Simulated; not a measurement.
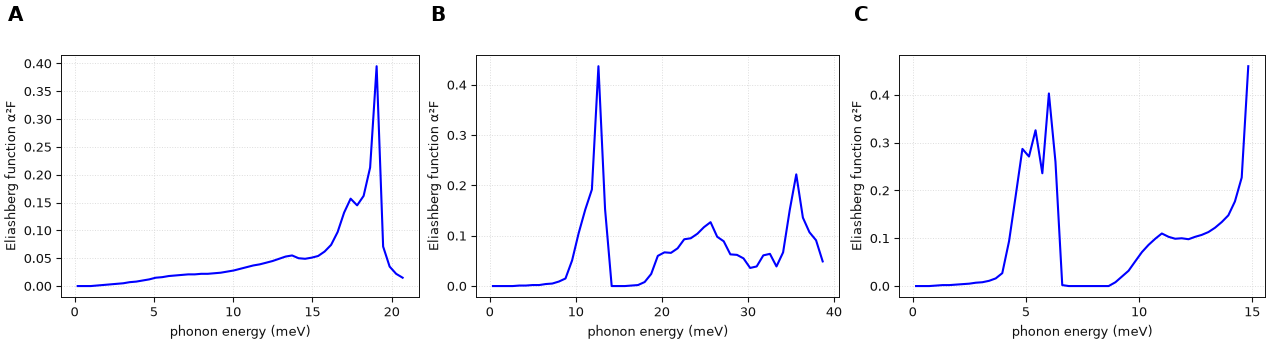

Each panel shows the Eliashberg function α²F against phonon energy for one of these solids: Ca, Fm-3m (No. 225), 40.7 Å³/atom; SrHg, Pm-3m (No. 221), 30.0 Å³/atom; Ti₂Pd, I4/mmm (No. 139), 15.5 Å³/atom.

Method: plane-wave density functional theory, PAW datasets, Methfessel-Paxton smearing 0.2 eV: Eliashberg function alpha2F from a displaced supercell, averaged over each step of the axis. Level: PBEsol, no spin polarisation.

Match the panels to the solids.

Answer. A is Ca (Eliashberg function α²F from 0.000 to 0.395); B is Ti₂Pd (Eliashberg function α²F from 0.000 to 0.437); C is SrHg (Eliashberg function α²F from 0.000 to 0.460).

For Ca, limits of the calculation: not converged in the fine mesh; small supercell, couplings not converged in it.

For SrHg, limits of the calculation: no spin-orbit coupling, which matters for these elements; not converged in the fine mesh; small supercell, couplings not converged in it.

For Ti₂Pd, limits of the calculation: small supercell, couplings not converged in it.

Cost: 3 timed runs behind this (PBEsol phonon) took 51 s to 17 min of wall time each, on 8 threads of AMD EPYC 7R43 (Zen 3) or Arm Neoverse V2. Launch command: `dft run input.yaml --threads 8 --pin off --max-ram 15360MiB --backend cpu --events-out ev --progress --plain --runs-dir out`. The hosts were shared with other jobs. The program was a development build.
